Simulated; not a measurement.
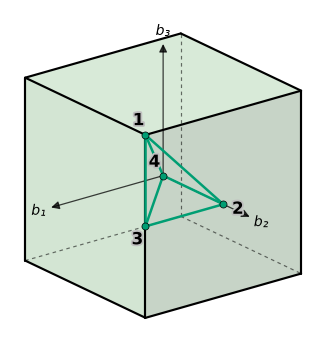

Crystal: SrO, the input geometry of an electronic-structure calculation (not necessarily at equilibrium); the starting structure was generated, so it need not be a known form of this composition. The first Brillouin zone of a simple cubic lattice (cP; extended symbol cP2) is drawn with its special points numbered. Symmetry computed with spglib at a tolerance of 0.002 Å; standard conventional cell.

a = 3.103 Å, b = 3.103 Å, c = 3.103 Å, α = 90.00°, β = 90.00°, γ = 90.00°.

Labels and path follow the convention of Hinuma et al. (2017), as computed by seekpath; the arrows show the directions of the reciprocal primitive vectors b₁, b₂, b₃, in which coordinates are given.

Question: Which special point is each number?

Answer:
| no. | label | coordinates |
| --- | --- | --- |
| 1 | R | (1/2, 1/2, 1/2) |
| 2 | X | (0, 1/2, 0) |
| 3 | M | (1/2, 1/2, 0) |
| 4 | Γ | (0, 0, 0) |

Time and hardware: the PBE single point behind this (2 atoms in its input) took 1.5 s (wall time) on 4 threads (processor not recorded). The program was a development build.
